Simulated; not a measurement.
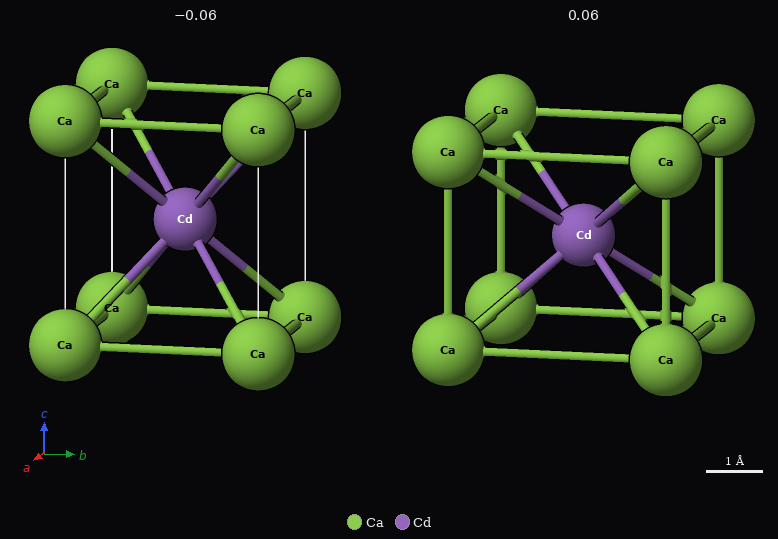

Crystalline CaCd (set up in Pm-3m), under biaxial strain in the a–b plane (c relaxed, atoms fixed by symmetry), with energies (extrapolated to zero smearing) counted from the relaxed crystal, which is the row at zero. The picture shows the first and the last member. The picture is a ball-and-stick view of the cell of the calculation, seen slightly off an axis.

Computed with an electronic-structure code: DFT r2SCAN, scalar-relativistic, plane waves, PAW. Settings: plane-wave cutoff 500 eV; k-point mesh 12 × 12 × 12; occupations gaussian; smearing width 0.1 eV; no spin polarisation; force threshold 0.008 eV/Å.

```json
{"strain": "−0.06", "energy (meV/atom)": "27.06", "a (Å)": "3.587", "c (Å)": "4.123"}
{"strain": "−0.04", "energy (meV/atom)": "11.72", "a (Å)": "3.664", "c (Å)": "4.021"}
{"strain": "−0.02", "energy (meV/atom)": "2.54", "a (Å)": "3.740", "c (Å)": "3.920"}
{"strain": "0.0", "energy (meV/atom)": "0.00", "a (Å)": "3.816", "c (Å)": "3.816"}
{"strain": "0.02", "energy (meV/atom)": "?", "a (Å)": "?", "c (Å)": "?"}
{"strain": "0.04", "energy (meV/atom)": "13.14", "a (Å)": "3.969", "c (Å)": "3.694"}
{"strain": "0.06", "energy (meV/atom)": "31.13", "a (Å)": "4.045", "c (Å)": "3.642"}
```

One row is withheld. What does the calculation give there?

A parabola through three neighbouring rows (0.0, 0.04, 0.06) gives, with Lagrange weights, (0.3333)(0.00) + (1.0000)(13.14) + (−0.3333)(31.13) = 2.76 meV/atom. The calculation gives 2.90 meV/atom (a = 3.893 Å, c = 3.744 Å). The estimate is 0.14 meV/atom too low. From the first member to the last: Ca–Ca 4.123 → 3.642 Å, Ca–Ca 3.587 → 4.045 Å, Ca–Cd 3.269 → 3.391 Å.

The whole series:

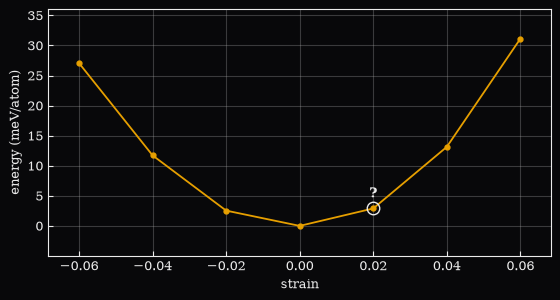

Wall-clock times with 2 atoms in the input, where recorded: r2SCAN single point, 13 s; r2SCAN cell relaxation (6 runs), 84 s to 2.2 min each. They ran on one thread (processor not recorded). This isn't a like-for-like benchmark. The program was a development build.
